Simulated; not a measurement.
# Calculations on GaP

## 1. Relaxation

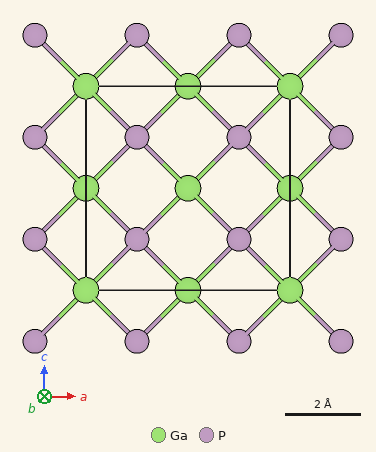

Starting structure of crystalline GaP (set up in F-43m). Style: ball-and-stick. Shown: the conventional cell (4 times the calculation's cell), along the b axis. Lengths and directions refer to the drawn axes.

All numbers below come from DFT LDA, scalar-relativistic, plane waves, PAW.

Input file:
```yaml
crystal:
  lattice:
    - [0.0, 2.72581249, 2.72581249]
    - [2.72581249, 0.0, 2.72581249]
    - [2.72581249, 2.72581249, 0.0]
  atoms:
    - { symbol: Ga, position: [0.0, 0.0, 0.0] }
    - { symbol: P, position: [0.75, 0.75, 0.75] }
basis:
  ecutwfc: 420
kpoints:
  mp_grid: { grid: [8, 8, 8] }
hamiltonian:
  xc: lda
scf:
  occupations: { method: gaussian, width: 0.02 }
output:
  forces: true
  stress: true
  eigenvalues: true
relax:
  adjacent_minimum: "off"
  f_tol: 0.005
  max_steps: 80
  cell: { stress_tol: 0.05 }
```

Launched with:
```bash
dft run input.yaml --threads 4 --pin off --max-ram 8192MiB --backend cpu --events-out ev --progress --plain --runs-dir out
```

Where does the relaxation end?

Answer. Over 3 accepted moves (4 points after the start) the energy falls by 6.0 meV per atom. All forces vanish by symmetry, so only the cell relaxes. The pressure goes from −2.80 to −0.01 GPa. At 1 point the geometry stayed and the basis and grid were re-selected for the new cell (energy shift of 0.2 meV per atom at most each time). No atom moves by more than 0.005 Å relative to the cell. The drawn cell changes as follows: a = b = c 5.452 → 5.391 Å (−1.1 %); the volume changes by −3.3 %. Near-neighbour distances that change, for instance: Ga1–P2 2.361 → 2.335 Å. The space group stays F-43m (No. 216). Cost: 5.5 s on 4 threads of Intel(R) Xeon(R) Platinum 8259CL CPU @ 2.50GHz (Skylake/Cascade Lake), with other jobs on the host, peak memory 0.37 GiB.

The end point in the same view:

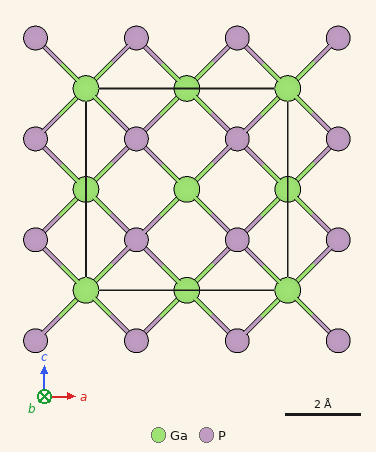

## 2. Relaxation

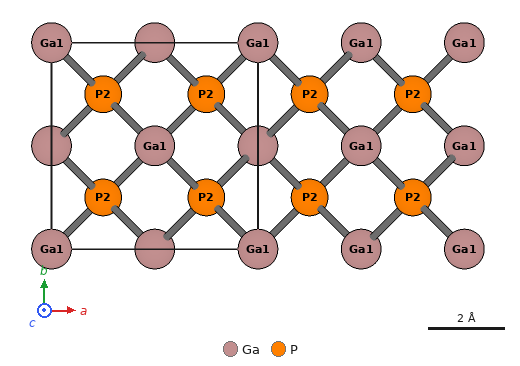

Starting structure of a crystal of GaP (set up in F-43m). The picture is a ball-and-stick view of the conventional cell (4 times the calculation's cell), repeated 2 × 1 × 1 with one cell outlined, seen along the c axis. Lengths and directions refer to the drawn axes.

Method: DFT PBE, scalar-relativistic, plane waves, PAW.

Input
```yaml
crystal:
  lattice:
    - [0.0, 2.72581249, 2.72581249]
    - [2.72581249, 0.0, 2.72581249]
    - [2.72581249, 2.72581249, 0.0]
  atoms:
    - { symbol: Ga, position: [0.0, 0.0, 0.0] }
    - { symbol: P, position: [0.75, 0.75, 0.75] }
basis:
  ecutwfc: 420
kpoints:
  mp_grid: { grid: [8, 8, 8] }
hamiltonian:
  xc: pbe
scf:
  occupations: { method: gaussian, width: 0.02 }
output:
  forces: true
  stress: true
  eigenvalues: true
  write_density: true
  write_potential: true
  elf: true
  volumetric_format: npy
relax:
  adjacent_minimum: "off"
  f_tol: 0.005
  max_steps: 80
  cell: { stress_tol: 0.05 }
```

Run as
```bash
dft run input.yaml --threads 4 --pin off --max-ram 8192MiB --backend cpu --events-out ev --progress --plain --runs-dir out
```

Where does the relaxation end?

Answer. No atom moves by more than 0.005 Å relative to the cell. The volume changes by +3.0 %, with a = b = c 5.452 → 5.505 Å (+1.0 %). Some distances before and after: Ga1–P2 2.361 → 2.384 Å. The space group stays F-43m (No. 216). Over 2 accepted moves (3 points after the start) the energy falls by 9.1 meV per cell of the calculation. All forces vanish by symmetry, so only the cell relaxes. Pressure: 2.45 GPa at the start and 0.04 GPa at the end. The SCF was repeated once at an unchanged geometry on a basis and grid sized afresh for the cell, which shifted the energy by 0.3 meV per cell of the calculation at most. The run took 2.2 s on 4 threads of Intel(R) Xeon(R) 6975P-C (Granite Rapids) (shared host), peak memory 0.38 GiB.

The end point in the same view:

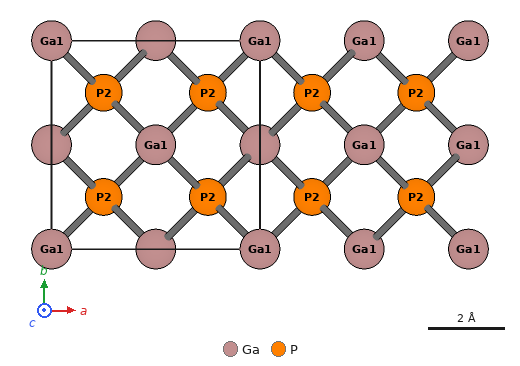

## 3. A change

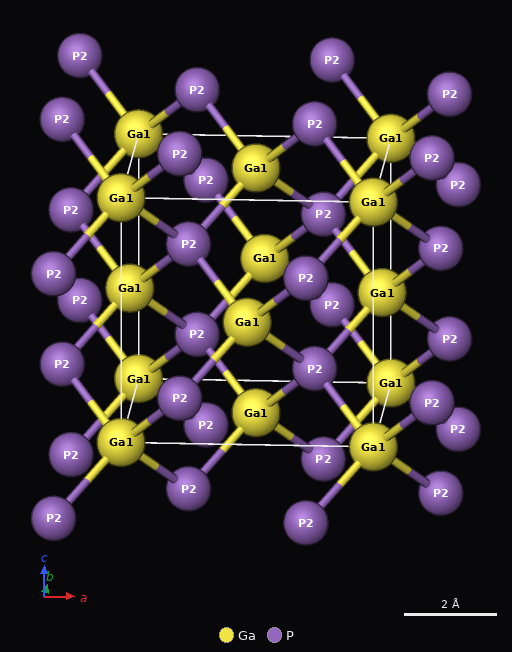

This is a crystal of GaP (set up in F-43m). The picture is a ball-and-stick view of the conventional cell (4 times the calculation's cell), seen from a free direction. Lengths and directions refer to the drawn axes.

Computed with DFT PBE, scalar-relativistic, plane waves, PAW. Set-up: plane-wave cutoff 420 eV; occupations gaussian; smearing width 0.02 eV; no spin polarisation. The k-mesh is chosen for each cell (8×8×8, 10×10×10).

Now this is done to it. The crystal is put under a hydrostatic pressure of 30 GPa. Cell and atoms are relaxed at that pressure.

Input
```yaml
crystal:
  lattice:
    - [0.0, 2.5564628235, 2.5564628235]
    - [2.5564628235, 0.0, 2.5564628235]
    - [2.5564628235, 2.5564628235, 0.0]
  atoms:
    - { symbol: Ga, position: [0.0, 0.0, 0.0] }
    - { symbol: P, position: [0.25, 0.25, 0.25] }
basis:
  ecutwfc: 420
kpoints:
  mp_grid: { grid: [10, 10, 10] }
hamiltonian:
  xc: pbe
scf:
  occupations: { method: gaussian, width: 0.02 }
output:
  forces: true
  stress: true
  eigenvalues: true
relax:
  adjacent_minimum: "off"
  f_tol: 0.008
  max_steps: 50
  cell: { stress_tol: 0.08, p_target: 30.0 }
```

Launched with:
```bash
dft run input.yaml --threads 1 --pin off --max-ram 2560MiB --backend cpu --events-out ev --progress --plain --runs-dir out
```

### What does the calculation give for the changed structure?

The energy rises by 328 meV per atom. (The two runs use different k-meshes.) Pressure: 0.0 GPa before, 29.9 GPa after. The drawn cell changes as follows: a = b = c 5.505 → 5.094 Å (−7.5 %); the volume changes by −20.8 %. No atom moves by more than 0.005 Å relative to the cell. Some distances before and after: Ga–P 2.384 → 2.206 Å. The space group stays F-43m (No. 216).

The changed structure in the same view:

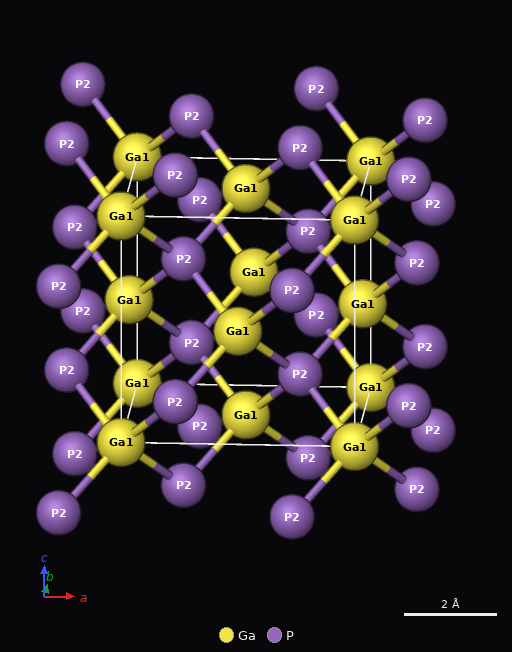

## 4. Series

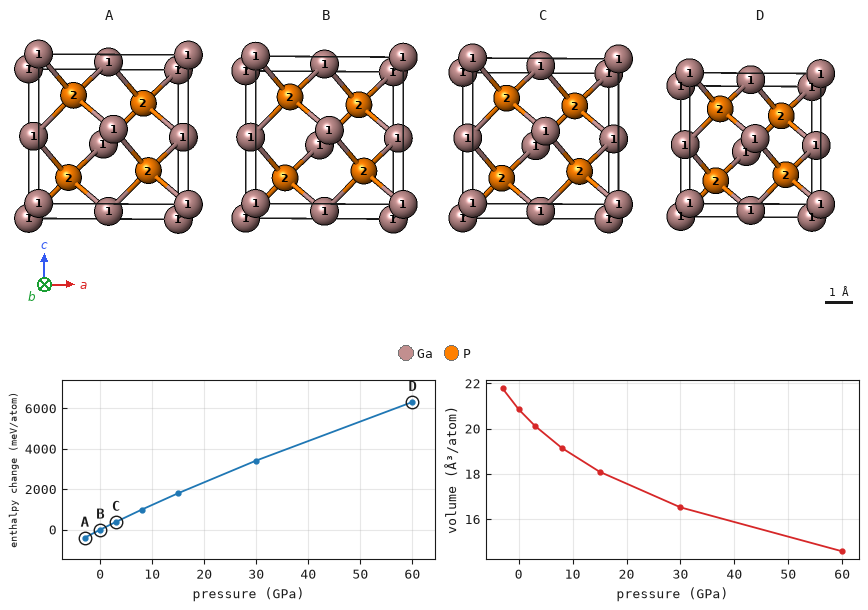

Members of a series of calculations on crystalline GaP (set up in F-43m), marked on the first curve. A ball-and-stick model of the conventional cell (4 times the calculation's cell), seen from a free direction. Lengths and directions refer to the drawn axes.

These are results of DFT PBE, scalar-relativistic, plane waves, PAW, not measurements. (plane-wave cutoff 420 eV; occupations gaussian; smearing width 0.02 eV; no spin polarisation) The k-mesh is chosen for each cell (8×8×8, 10×10×10).

Q: Describe the series.

A: The structure is relaxed at several pressures. A (pressure −3.0 GPa): enthalpy change −399 meV/atom, volume 21.78 Å³ per atom. B (pressure 0.0 GPa): enthalpy change 0.0 meV/atom, volume 20.85 Å³ per atom. C (pressure 3.0 GPa): enthalpy change 384 meV/atom, volume 20.13 Å³ per atom. D (pressure 60.0 GPa): enthalpy change 6319 meV/atom, volume 14.58 Å³ per atom. The rest compares A with D. The volume changes by −33.0 %, with a = b = c 5.585 → 4.886 Å (−12.5 %). Among the bonded contacts that change: Ga–P 2.419 → 2.116 Å.
